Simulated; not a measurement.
## Nudged elastic band of C28H (part 3 of 3)

The same run, continued: C28H (defect cell, 29 atoms in the cell); DFT PBE, scalar-relativistic, plane waves, PAW, no spin polarisation; cutoff 420 eV, 4×4×4 k-mesh, Gaussian smearing of 0.1 eV. The structure derives from a Materials Project entry. It belongs to a series of runs on one base structure; here: climbing-image band for the jump of H by 2.02 A.

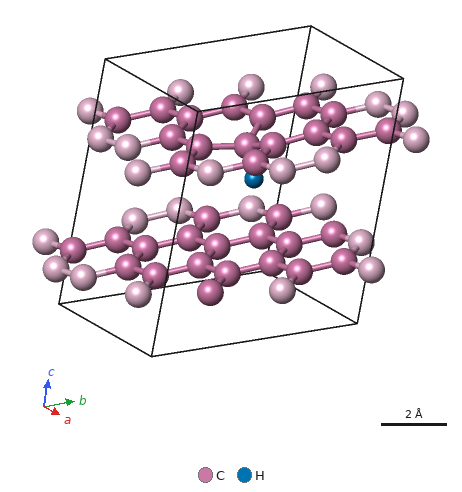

Fig. 1: The starting structure (ball-and-stick view of the cell of the calculation, seen slightly off an axis; neighbours outside the cell are drawn fainter). An atom can appear more than once, as a periodic image.

Output, continued:
```
--- NEB band (7 images, 11 band iterations, 750 SCF iterations) ---
  forward barrier  = 0.778921 eV
  backward barrier = 0.778921 eV
  lagrangian_above_aufbau_ev (what the smearing adds, to first order; not taken off the barriers): saddle image -0.010820 eV, end points -0.020320 and -0.020320 eV
  climbing image's point = of an order that was not read
  energies are F+E_penalty+E_count in eV, relative to image 0
  image     s (Å)  Δ vs image 0  max|band force component| (eV/Å)
      0    0.0000      0.000000                                 —
      1    1.8199      0.002472                          8.013e-3
      2    3.6402      0.017792                          1.182e-2
  *   3    5.4600      0.778921                          2.327e-2
      4    7.2401      0.019994                          3.109e-2
      5    9.0207      0.002530                          9.976e-3
      6   10.8009     -0.000000                                 —
  climbing-image geometry (image 3):
  cell:  # Å, volume = 316.2749 Å³
    - [6.1662906811, -2.1360657508, 0.0]
    - [1.2332581362, -6.4081972523, 0.0]
    - [2.4665162724, -2.8480876677, -8.5756693636]
  atoms:
    - { symbol: C, position: [0.4438205465873283, 0.6604207001278145, 0.3036529093882958] }
    - { symbol: C, position: [0.30704036836986914, 0.37888382223134215, 0.2925554520346711] }
    - { symbol: C, position: [0.1631523460178536, 0.09172675786946648, 0.29642688763135044] }
    - { symbol: C, position: [1.019835995185833, 0.8060907185933635, 0.2963976160137023] }
    - { symbol: C, position: [0.8776974501466883, 0.5156822399592073, 0.3036197250464465] }
    - { symbol: C, position: [0.7341600502441311, 0.23506756986951993, 0.2964283754339963] }
    - { symbol: C, position: [0.5884920570314127, -0.050519472948623315, 0.3036585607445915] }
    - { symbol: C, position: [0.7807177898351294, -0.0024059516482507898, 0.2975645642113933] }
    - { symbol: C, position: [0.6291443288049242, 0.7009101277017541, 0.3263675363055392] }
    - { symbol: C, position: [0.49575289422989977, 0.42549909570627553, 0.2965857006621543] }
    - { symbol: C, position: [0.3536376267791302, 0.13952887093407546, 0.29657539781467185] }
    - { symbol: C, position: [0.20966371912573287, 0.8525921462116898, 0.2975529682862577] }
    - { symbol: C, position: [1.0677537907929513, 0.5676775474728822, 0.2964439567869641] }
    - { symbol: C, position: [0.92577178161387, 0.28149688625207464, 0.2974512747763813] }
    - { symbol: C, position: [0.07653314623699098, 0.7168938095449437, 0.7035332602356352] }
    - { symbol: C, position: [-0.06540358793788809, 0.43198301605947315, 0.7024384600516463] }
    - { symbol: C, position: [0.7906200174322294, 0.14503833453005427, 0.7034220936276563] }
    - { symbol: C, position: [0.6484906264952073, 0.8590696723796448, 0.7034419863866391] }
    - { symbol: C, position: [0.5151001048040386, 0.5836867516106616, 0.6736019774897768] }
    - { symbol: C, position: [0.363519989951832, 0.2869561418180816, 0.7024731107151495] }
    - { symbol: C, position: [0.21850668165226095, 1.0030536660959357, 0.7025293454693833] }
    - { symbol: C, position: [0.4100916110143742, 1.0495005952445409, 0.7035798440313373] }
    - { symbol: C, position: [0.2665695802638886, 0.7688502484176597, 0.69642328548425] }
    - { symbol: C, position: [0.12442314797045392, 0.4784764301657312, 0.7035952668672307] }
    - { symbol: C, position: [-0.01889534588592212, 0.19284459883153338, 0.7035606984542131] }
    - { symbol: C, position: [0.8372239995852266, 0.9056861593219645, 0.7074372653571315] }
    - { symbol: C, position: [0.7004132585904551, 0.624171888427443, 0.6963516371365388] }
    - { symbol: C, position: [0.5557383011517463, 0.33509550249086856, 0.6963479197884815] }
    - { symbol: H, position: [0.5722082968603533, 0.6422387851288716, 0.499982923768514] }
```

The last band as extended XYZ (Å, eV, eV/Å):
```
29
Lattice="6.1663 -2.1361 0.0000 1.2333 -6.4082 0.0000 2.4665 -2.8481 -8.5757" Properties=species:S:1:pos:R:3:forces:R:3 image=0 energy=-7040.76906
C     3.6995   -6.4085   -2.1203   -0.0003   0.0004   0.0002
C     2.4668   -4.2726   -2.1205   -0.0004   0.0007   0.0005
C     1.2334   -2.1362   -2.1203    0.0002   0.0001   0.0002
C     7.3997   -8.5449   -2.1203   -0.0002  -0.0003   0.0003
C     6.1663   -6.4086   -2.1234    0.0004   0.0003  -0.0010
C     4.9330   -4.2722   -2.1205   -0.0001  -0.0009   0.0000
C     3.6996   -2.1366   -2.1205    0.0004  -0.0003   0.0001
C     4.9330   -2.8484   -2.1206   -0.0001   0.0008   0.0003
C     4.9324   -7.1209   -2.1214    0.0012   0.0004   0.0007
C     3.6998   -4.9845   -2.1206    0.0002   0.0006   0.0001
C     2.4665   -2.8485   -2.1206   -0.0001  -0.0011   0.0002
C     2.4665   -7.1206   -2.1200   -0.0003   0.0001   0.0001
C     7.4001   -7.1209   -2.1214   -0.0007   0.0007   0.0003
C     6.1663   -4.9838   -2.1214   -0.0002  -0.0014   0.0007
C     3.7048   -6.4052   -6.5131   -0.0001   0.0016  -0.0004
C     2.4789   -4.2768   -6.4897    0.0005  -0.0006  -0.0008
C     7.3991   -4.2611   -6.5130    0.0009  -0.0006  -0.0010
C     7.4087   -8.5325   -6.5130   -0.0004  -0.0006  -0.0003
C     6.1709   -6.3996   -6.1366   -0.0018  -0.0014   0.0016
C     4.9453   -4.2500   -6.4896    0.0005  -0.0002  -0.0001
C     4.9221   -8.5358   -6.4897   -0.0012   0.0005  -0.0008
C     6.1712   -9.2431   -6.4950    0.0007   0.0011  -0.0003
C     4.9079   -7.1297   -6.4471   -0.0005  -0.0003  -0.0009
C     3.7082   -4.9781   -6.4950    0.0003  -0.0019   0.0000
C     2.4670   -2.8415   -6.4950   -0.0002   0.0001   0.0009
C     8.6374   -9.2477   -6.5569    0.0005   0.0007   0.0012
C     7.4346   -7.1282   -6.4471    0.0012  -0.0003   0.0003
C     6.1701   -4.9408   -6.4470   -0.0019   0.0012  -0.0003
H     6.1705   -6.3998   -5.0070    0.0013   0.0007  -0.0019
29
Lattice="6.1663 -2.1361 0.0000 1.2333 -6.4082 0.0000 2.4665 -2.8481 -8.5757" Properties=species:S:1:pos:R:3:forces:R:3 image=1 energy=-7040.76659
C     3.9965   -6.2410   -2.1297   -0.0006  -0.0003  -0.0034
C     2.7638   -4.1051   -2.1304   -0.0005  -0.0003   0.0020
C     1.5305   -1.9689   -2.1302    0.0000  -0.0001   0.0015
C     7.6968   -8.3774   -2.1302   -0.0002   0.0001   0.0016
C     6.4638   -6.2410   -2.1317   -0.0002  -0.0001  -0.0050
C     5.2303   -4.1049   -2.1303   -0.0005  -0.0005   0.0016
C     3.9968   -1.9694   -2.1298   -0.0006  -0.0004  -0.0032
C     5.2303   -2.6811   -2.1304   -0.0008  -0.0001   0.0001
C     5.2298   -6.9534   -2.1310   -0.0005  -0.0002   0.0083
C     3.9970   -4.8170   -2.1301   -0.0005  -0.0005   0.0005
C     2.7636   -2.6811   -2.1301   -0.0001  -0.0002   0.0004
C     2.7636   -6.9532   -2.1298    0.0001   0.0000   0.0000
C     7.6972   -6.9534   -2.1308   -0.0004   0.0002   0.0017
C     6.4636   -4.8165   -2.1307   -0.0005  -0.0007   0.0014
C     3.4144   -6.5707   -6.4841    0.0003   0.0011  -0.0006
C     2.1886   -4.4424   -6.4612    0.0000   0.0000  -0.0009
C     7.1087   -4.4267   -6.4843    0.0010   0.0001  -0.0006
C     7.1184   -8.6981   -6.4847   -0.0002  -0.0004  -0.0006
C     5.8806   -6.5651   -6.1089    0.0012   0.0009   0.0023
C     4.6549   -4.4156   -6.4613    0.0003   0.0002  -0.0011
C     4.6317   -8.7014   -6.4607    0.0006   0.0002  -0.0014
C     5.8808   -9.4086   -6.4665    0.0004   0.0006   0.0003
C     4.6176   -7.2953   -6.4182   -0.0007  -0.0006  -0.0008
C     3.4179   -5.1436   -6.4664    0.0006   0.0000  -0.0001
C     2.1766   -3.0071   -6.4662   -0.0001   0.0000   0.0001
C     8.3470   -9.4132   -6.5279    0.0006   0.0001  -0.0003
C     7.1443   -7.2938   -6.4192    0.0012   0.0006  -0.0009
C     5.8797   -5.1063   -6.4190    0.0002   0.0006  -0.0008
H     5.8814   -6.5647   -4.9794    0.0000   0.0000  -0.0023
29
Lattice="6.1663 -2.1361 0.0000 1.2333 -6.4082 0.0000 2.4665 -2.8481 -8.5757" Properties=species:S:1:pos:R:3:forces:R:3 image=2 energy=-7040.75127
C     4.2713   -6.0811   -2.2459   -0.0034  -0.0002   0.0080
C     3.0388   -3.9455   -2.2474    0.0024   0.0020   0.0050
C     1.8055   -1.8093   -2.2471    0.0019   0.0017   0.0061
C     7.9717   -8.2177   -2.2471    0.0036  -0.0007   0.0053
C     6.7394   -6.0812   -2.2462   -0.0001   0.0009   0.0112
C     5.5054   -3.9455   -2.2471   -0.0017  -0.0010   0.0034
C     4.2720   -1.8102   -2.2460   -0.0036  -0.0031   0.0087
C     5.5055   -2.5217   -2.2472   -0.0021  -0.0024   0.0096
C     5.5053   -6.7936   -2.2460   -0.0015  -0.0016   0.0103
C     4.2720   -4.6572   -2.2470    0.0008   0.0010   0.0099
C     3.0384   -2.5217   -2.2469    0.0045   0.0000   0.0073
C     3.0385   -6.7936   -2.2471    0.0011   0.0027   0.0083
C     7.9722   -6.7938   -2.2468    0.0003   0.0008   0.0059
C     6.7388   -4.6571   -2.2471   -0.0035  -0.0009   0.0075
C     3.1447   -6.7289   -6.3544    0.0017   0.0014  -0.0064
C     1.9191   -4.6006   -6.3321    0.0050  -0.0052  -0.0054
C     6.8394   -4.5849   -6.3548   -0.0048   0.0081  -0.0021
C     6.8486   -8.8564   -6.3549    0.0087   0.0004  -0.0061
C     5.6111   -6.7232   -5.9864   -0.0072  -0.0026  -0.0016
C     4.3852   -4.5736   -6.3319    0.0021  -0.0046  -0.0108
C     4.3620   -8.8597   -6.3317   -0.0027   0.0060  -0.0098
C     5.6110   -9.5667   -6.3373    0.0046  -0.0030  -0.0019
C     4.3481   -7.4535   -6.2913   -0.0056  -0.0040  -0.0064
C     3.1482   -5.3018   -6.3370    0.0050   0.0018  -0.0052
C     1.9069   -3.1654   -6.3366    0.0078   0.0027  -0.0092
C     8.0775   -9.5715   -6.3967   -0.0068   0.0045  -0.0120
C     6.8748   -7.4519   -6.2916    0.0034  -0.0114  -0.0104
C     5.6102   -5.2644   -6.2915   -0.0100   0.0064  -0.0096
H     5.6112   -6.7232   -4.8573    0.0001   0.0002  -0.0096
29
Lattice="6.1663 -2.1361 0.0000 1.2333 -6.4082 0.0000 2.4665 -2.8481 -8.5757" Properties=species:S:1:pos:R:3:forces:R:3 image=3 energy=-7039.99014
C     4.3002   -6.0450   -2.6040    0.0233  -0.0011  -0.0129
C     3.0822   -3.9170   -2.5089    0.0041  -0.0017  -0.0153
C     1.8503   -1.7806   -2.5421    0.0147   0.0092  -0.0007
C     8.0138   -8.1882   -2.5418    0.0023   0.0026  -0.0025
C     6.7970   -6.0441   -2.6037   -0.0197  -0.0047   0.0053
C     5.5481   -3.9188   -2.5421    0.0068  -0.0010  -0.0029
C     4.3155   -1.7982   -2.6041    0.0156   0.0156  -0.0135
C     5.5451   -2.4997   -2.5518   -0.0029   0.0044   0.0088
C     5.5489   -6.7650   -2.7988   -0.0001  -0.0002   0.0071
C     4.3132   -4.6303   -2.5434   -0.0009   0.0097   0.0132
C     3.0842   -2.4942   -2.5433   -0.0179  -0.0058   0.0110
C     3.0782   -6.7589   -2.5517   -0.0106  -0.0086   0.0078
C     8.0154   -6.7629   -2.5422    0.0021  -0.0025  -0.0009
C     6.7894   -4.6286   -2.5508   -0.0081  -0.0103  -0.0046
C     3.0913   -6.7612   -6.0333   -0.0089   0.0047  -0.0036
C     1.8620   -4.6291   -6.0239    0.0066   0.0081  -0.0073
C     6.7891   -4.6217   -6.0323    0.0146   0.0037  -0.0105
C     6.7933   -8.8938   -6.0325    0.0019  -0.0093  -0.0104
C     5.5575   -6.7591   -5.7766    0.0080   0.0055  -0.0118
C     4.3281   -4.6161   -6.0242    0.0030  -0.0069  -0.0048
C     4.3172   -8.8954   -6.0247    0.0045   0.0038   0.0001
C     5.5584   -9.6052   -6.0337   -0.0072   0.0034   0.0012
C     4.3097   -7.4798   -5.9723    0.0153   0.0013   0.0040
C     3.0927   -5.3358   -6.0338   -0.0028  -0.0044   0.0015
C     1.8567   -3.1992   -6.0335   -0.0115  -0.0084   0.0013
C     8.0244   -9.6070   -6.0667   -0.0017   0.0023   0.0142
C     6.8063   -7.4792   -5.9717   -0.0192   0.0068   0.0140
C     5.5577   -5.3177   -5.9717   -0.0094  -0.0153   0.0136
H     5.5537   -6.7619   -4.2877   -0.0018  -0.0008  -0.0016
29
Lattice="6.1663 -2.1361 0.0000 1.2333 -6.4082 0.0000 2.4665 -2.8481 -8.5757" Properties=species:S:1:pos:R:3:forces:R:3 image=4 energy=-7040.74907
C     4.2237   -6.0760   -2.2923    0.0002  -0.0085  -0.0001
C     3.0210   -3.9569   -2.1881   -0.0003   0.0094  -0.0002
C     1.7921   -1.8185   -2.2485   -0.0018  -0.0081   0.0064
C     7.9504   -8.2264   -2.2485   -0.0032   0.0006   0.0125
C     6.7504   -6.0749   -2.2952    0.0156   0.0122   0.0137
C     5.4876   -3.9614   -2.2477   -0.0018  -0.0012   0.0077
C     4.2556   -1.8557   -2.2919   -0.0144   0.0033   0.0021
C     5.4803   -2.5464   -2.2519   -0.0026  -0.0074   0.0019
C     5.4875   -6.8050   -2.5977   -0.0194  -0.0122  -0.0143
C     4.2498   -4.6717   -2.2302    0.0006   0.0016   0.0165
C     3.0259   -2.5352   -2.2307    0.0077  -0.0049   0.0175
C     3.0129   -6.7915   -2.2531    0.0100   0.0062   0.0111
C     7.9538   -6.7994   -2.2313   -0.0001   0.0001   0.0075
C     6.7366   -4.6687   -2.2537   -0.0020   0.0015   0.0037
C     3.1432   -6.7255   -6.3188    0.0002  -0.0056  -0.0079
C     1.9106   -4.5897   -6.3187   -0.0004  -0.0012  -0.0054
C     6.8437   -4.5895   -6.3188   -0.0028   0.0018  -0.0062
C     6.8434   -8.8622   -6.3188    0.0012   0.0001  -0.0073
C     5.6102   -6.7257   -6.3211    0.0005  -0.0002   0.0180
C     4.3767   -4.5895   -6.3186    0.0028   0.0020  -0.0072
C     4.3766   -8.8623   -6.3186   -0.0006   0.0037  -0.0083
C     5.6100   -9.5739   -6.3187    0.0014   0.0004  -0.0030
C     4.3761   -7.4381   -6.3192   -0.0030  -0.0035  -0.0255
C     3.1437   -5.3016   -6.3188   -0.0019   0.0008  -0.0042
C     1.9103   -3.1658   -6.3187   -0.0001   0.0011  -0.0048
C     8.0766   -9.5739   -6.3186   -0.0006  -0.0013   0.0007
C     6.8441   -7.4382   -6.3192    0.0034  -0.0029  -0.0281
C     5.6102   -5.3010   -6.3191    0.0015   0.0058  -0.0279
H     5.4830   -6.8079   -3.7277    0.0098   0.0064   0.0314
29
Lattice="6.1663 -2.1361 0.0000 1.2333 -6.4082 0.0000 2.4665 -2.8481 -8.5757" Properties=species:S:1:pos:R:3:forces:R:3 image=5 energy=-7040.76653
C     3.9633   -6.2297   -2.1589   -0.0016  -0.0004   0.0011
C     2.7606   -4.1103   -2.0501   -0.0006   0.0000   0.0003
C     1.5314   -1.9722   -2.1118    0.0001  -0.0001   0.0000
C     7.6897   -8.3799   -2.1116   -0.0007   0.0001   0.0002
C     6.4900   -6.2283   -2.1599    0.0013   0.0010   0.0010
C     5.2268   -4.1150   -2.1115   -0.0006  -0.0005  -0.0003
C     3.9947   -2.0090   -2.1590   -0.0001  -0.0010   0.0009
C     5.2194   -2.6998   -2.1167   -0.0005  -0.0002   0.0013
C     5.2270   -6.9584   -2.4691   -0.0012  -0.0009  -0.0025
C     3.9892   -4.8255   -2.0934    0.0000   0.0004   0.0008
C     2.7656   -2.6887   -2.0938   -0.0008  -0.0005   0.0008
C     2.7527   -6.9451   -2.1168    0.0002   0.0003   0.0011
C     7.6932   -6.9528   -2.0940   -0.0004  -0.0008   0.0006
C     6.4759   -4.8222   -2.1173   -0.0005  -0.0006   0.0015
C     3.4082   -6.5712   -6.4423    0.0004  -0.0001  -0.0024
C     2.1756   -4.4353   -6.4433   -0.0001   0.0000   0.0002
C     7.1087   -4.4352   -6.4431    0.0001   0.0002  -0.0003
C     7.1085   -8.7076   -6.4431    0.0005   0.0004  -0.0004
C     5.8757   -6.5712   -6.4421    0.0004   0.0003  -0.0103
C     4.6420   -4.4353   -6.4428    0.0008   0.0001   0.0001
C     4.6418   -8.7080   -6.4424    0.0006   0.0006  -0.0021
C     5.8752   -9.4196   -6.4428    0.0005   0.0005  -0.0021
C     4.6417   -7.2836   -6.4415    0.0003   0.0003   0.0068
C     3.4087   -5.1472   -6.4429    0.0002   0.0000  -0.0020
C     2.1754   -3.0114   -6.4429   -0.0001   0.0000  -0.0019
C     8.3416   -9.4195   -6.4427    0.0005   0.0003  -0.0025
C     7.1090   -7.2836   -6.4435    0.0006   0.0004   0.0041
C     5.8754   -5.1469   -6.4433    0.0005   0.0003   0.0038
H     5.2261   -6.9589   -3.5986    0.0002   0.0002   0.0026
29
Lattice="6.1663 -2.1361 0.0000 1.2333 -6.4082 0.0000 2.4665 -2.8481 -8.5757" Properties=species:S:1:pos:R:3:forces:R:3 image=6 energy=-7040.76906
C     3.6790   -6.3912   -2.1286   -0.0005   0.0003   0.0009
C     2.4763   -4.2718   -2.0187    0.0009  -0.0001  -0.0012
C     1.2471   -2.1337   -2.0807    0.0013  -0.0001   0.0003
C     7.4055   -8.5414   -2.0806    0.0000   0.0002  -0.0009
C     6.2057   -6.3898   -2.1287    0.0001   0.0023   0.0003
C     4.9425   -4.2764   -2.0807   -0.0015  -0.0012   0.0000
C     3.7104   -2.1705   -2.1286    0.0003  -0.0012  -0.0003
C     4.9352   -2.8612   -2.0860   -0.0002  -0.0007   0.0008
C     4.9428   -7.1199   -2.4390   -0.0022   0.0009  -0.0016
C     3.7049   -4.9870   -2.0626    0.0014   0.0009   0.0004
C     2.4813   -2.8502   -2.0626   -0.0007   0.0000   0.0003
C     2.4684   -7.1066   -2.0860   -0.0001   0.0013   0.0008
C     7.4089   -7.1143   -2.0627   -0.0001  -0.0011   0.0010
C     6.1915   -4.9837   -2.0860    0.0000  -0.0005   0.0001
C     3.6989   -6.4080   -6.4543    0.0009  -0.0008  -0.0007
C     2.4662   -4.2723   -6.4557   -0.0001   0.0003  -0.0001
C     7.3993   -4.2723   -6.4551    0.0006   0.0005  -0.0003
C     7.3992   -8.5444   -6.4551   -0.0010  -0.0005  -0.0002
C     6.1666   -6.4081   -6.4543   -0.0014  -0.0005  -0.0007
C     4.9327   -4.2724   -6.4551    0.0006   0.0001  -0.0001
C     4.9327   -8.5451   -6.4543    0.0003   0.0010  -0.0003
C     6.1660   -9.2567   -6.4552    0.0004   0.0007  -0.0005
C     4.9327   -7.1204   -6.4522    0.0005  -0.0002   0.0010
C     3.6994   -4.9841   -6.4554    0.0002   0.0005  -0.0002
C     2.4660   -2.8485   -6.4554   -0.0004   0.0001  -0.0003
C     8.6322   -9.2564   -6.4552    0.0000  -0.0005  -0.0001
C     7.3995   -7.1204   -6.4554    0.0002  -0.0001  -0.0002
C     6.1662   -4.9842   -6.4552   -0.0008  -0.0003   0.0000
H     4.9424   -7.1197   -3.5687    0.0013  -0.0007   0.0018
```

A run of the PBE path search behind this (29 atoms in its input) needed 40 min of wall time on 4 threads of AMD EPYC 7R13 (Zen 3), with a peak memory of 4 GiB. Command: `dft run input.yaml --threads 4 --pin off --max-ram 8192MiB --backend cpu --events-out ev --progress --plain --runs-dir out`. The host was shared, and the program was a development build.
